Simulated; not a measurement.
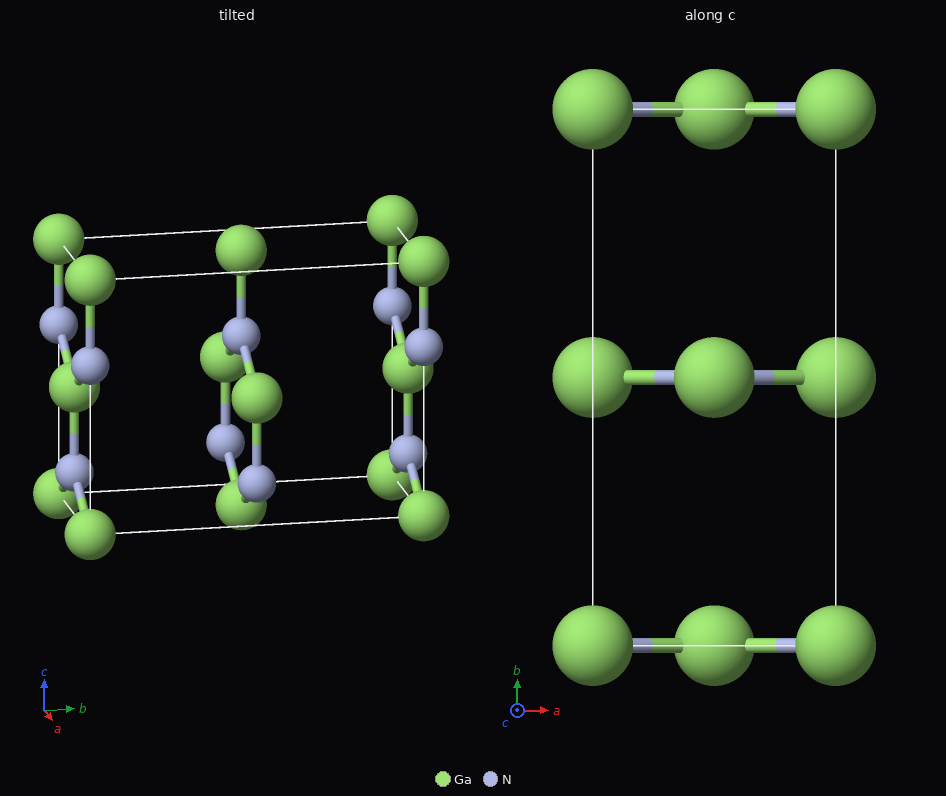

Structure drawing (ball-and-stick), viewed slightly off an axis and along the c axis. The lines enclose the conventional unit cell; boundary atoms appear with their images.

GaN, space group Fmm2 (No. 42), a = 3.24 Å, b = 7.14 Å, c = 5.54 Å, α = 90.00°, β = 90.00°, γ = 90.00°.

Theory: DFT PBE, scalar-relativistic, plane waves, PAW. Numerical settings: plane waves to 420 eV, k-points about 0.24 Å⁻¹ apart, Gaussian smearing of 0.02 eV, no spin polarisation.

**What is the electronic character?**

A semiconductor at this level, with a gap of 1.14 eV on the k-mesh (the true edges may lie between mesh points, so the gap can be somewhat smaller).

Its origin is a structure listed in the Materials Project, with elements exchanged, so it need not be a known form of the compound. It was relaxed with DFT PBE, scalar-relativistic, plane waves, PAW.

Timing: the PBE cell relaxation behind this (2 atoms in its input) needed 21 s of wall time on one thread of Intel Xeon 6975P-C (Granite Rapids), with a peak memory of 0.43 GiB. The host was shared, and the program was a development build.
